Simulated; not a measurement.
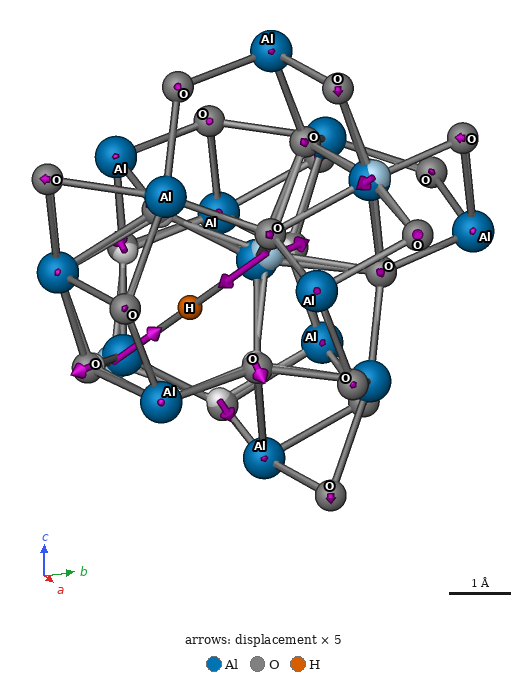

A relaxation of a defect cell of composition Al$_{16}$HO$_{24}$ (cell charge −1). The starting structure is drawn faded, the final one solid; purple arrows show the displacements, magnified 5 times.

The picture is a ball-and-stick view of the atoms within 4.2 Å of the atom that moves most (axes of the cell of the calculation (origin shifted)), seen slightly off an axis.

Case: H interstitial, charge -1, atoms relaxed at the host's cell.

Theory: DFT PBEsol, scalar-relativistic, plane waves, PAW. (plane-wave cutoff 420 eV; k-point mesh 2 × 2 × 2; occupations gaussian; smearing width 0.01 eV; mesh shifted by (0.5, 0.5, 0.5); no spin polarisation; atoms relaxed in a fixed cell; force threshold 0.025 eV/Å; at most 45 steps)

Which element moves most?

Aluminium: up to 0.25 Å, against 0.10 Å for oxygen.

Describe the change and its energy.

After 5 geometry steps the energy has fallen by 1.454 eV per cell of the calculation. The largest force component goes from 3 to 0.0095 eV/Å. The largest moves, 0.25 Å, are those of Al atoms. Largest moves by element: Al 0.25 Å, O 0.10 Å. H stays in place. The lattice vectors keep their values. Near-neighbour distances that change, for instance: Al–H 1.923 → 1.676 Å, Al–O 1.972 → 2.126 Å, Al–O 1.950 → 1.904 Å, Al–O 1.970 → 1.933 Å. Bond angles that change, for instance: Al–O–Al 130.0° → 122.0°, Al–O–Al 119.5° → 114.1°, Al–O–Al 134.8° → 139.8°. The run took 17 s on 4 threads of Intel(R) Xeon(R) Platinum 8259CL CPU @ 2.50GHz (Skylake/Cascade Lake) (shared host), peak memory 0.9 GiB.

Limits of the set-up: the periodic images lie only 7.0 Å apart, so the values are limited by the cell's size; the cell is charged, on a uniform background, and energies carry no finite-size correction.
